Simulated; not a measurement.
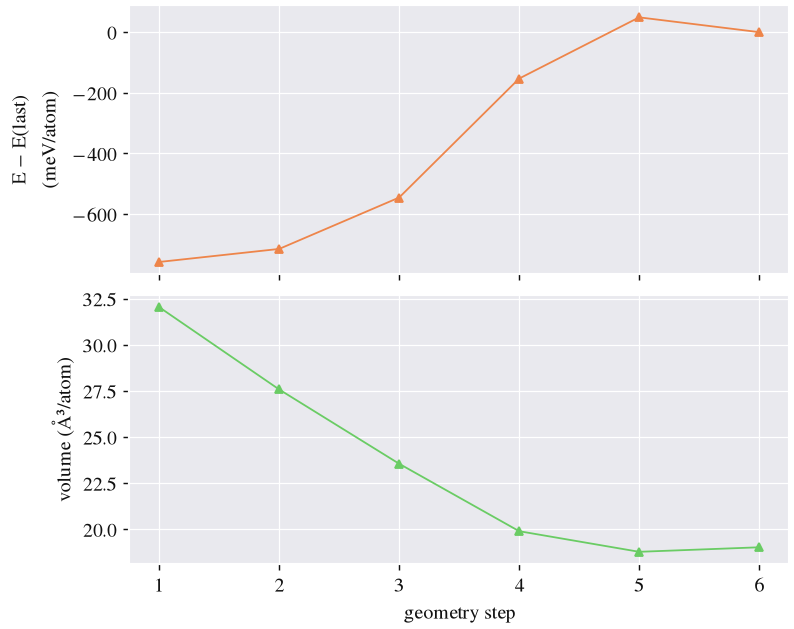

(Drawn from a calculation with the program.)

History of a geometry optimisation. Atoms and cell relax. A closing SCF on a freshly chosen basis isn't drawn.

```
crystal:
  lattice:
    - [4.0017993449, 0.0, 0.0]
    - [0.0, 4.0017993449, 0.0]
    - [0.0, 0.0, 4.0017993449]
  atoms:
    - { symbol: Rb, position: [0.0, 0.0, 0.0] }
    - { symbol: Cl, position: [0.5, 0.5, 0.5] }
basis:
  ecutwfc: 420
kpoints:
  mp_grid: { grid: [6, 6, 6] }
hamiltonian:
  xc: pbe
scf:
  occupations: { method: fixed }
output:
  forces: true
  stress: true
  eigenvalues: true
relax:
  adjacent_minimum: "off"
  f_tol: 0.001
  max_steps: 60
  cell: { stress_tol: 0.02, p_target: 31.0 }
```

Q: How did it end, and what did it gain?

A: The optimisation met its thresholds at geometry 6, counting the start as the first. The energy of the last step lies about 760 meV/atom above the first, with a rise at steps 2, 3, 4 and 5. The target is 31 GPa, so the enthalpy and not the energy is minimised. All forces vanish by symmetry, so only the cell moves.

Q: What happens to the cell?

A: The volume shrinks from 32.0 to 19.0 Å³ per atom (−41 %).

Cost: the PBE cell relaxation behind this (2 atoms in its input) needed 6.8 s of wall time on one thread (processor not recorded). The program was a development build.
